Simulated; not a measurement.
System: CuO, space group Cccm (No. 66).

The given structure:
```yaml
crystal:
  lattice:
    - [1.99097, -2.15355, 0.00000]
    - [1.99097, 2.15355, 0.00000]
    - [0.00000, 0.00000, 5.15593]
  atoms:
    - { symbol: Cu, position: [0.00000, 0.50000, 0.00000] }
    - { symbol: Cu, position: [0.50000, 0.00000, 0.50000] }
    - { symbol: O, position: [0.50000, 0.50000, 0.25000] }
    - { symbol: O, position: [0.50000, 0.50000, 0.75000] }
```

How it was computed, with an electronic-structure code: volume and cell lengths of one structure relaxed by several density functionals; plane waves with PAW datasets, Γ-centred k mesh. All runs: no spin polarisation.

- occupations: Gaussian
- smearing width: 0.1 eV

The space group named is that of the starting cell.

Describe the result: the volume by functional. The cases: PBE; PBEsol; PBE+D3(BJ).

PBEsol gives 10.664 Å³/atom, PBE+D3(BJ) 10.896 Å³/atom and PBE 11.197 Å³/atom.

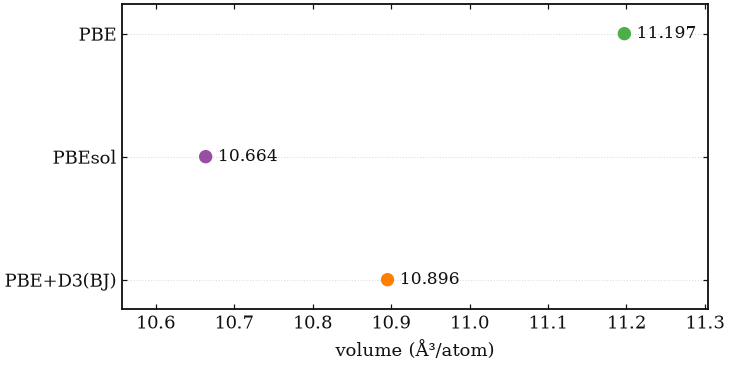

Note: no spin polarisation, a magnetic state may lie lower.

Wall times with 4 atoms in the input, where recorded: PBE+D3(BJ) cell relaxation, 2.5 min; PBEsol cell relaxation, 2.8 min; PBE cell relaxation, 4 min. They ran on one thread of Arm Neoverse V1. This isn't a like-for-like benchmark. The hosts were shared with other jobs. The program was a development build.
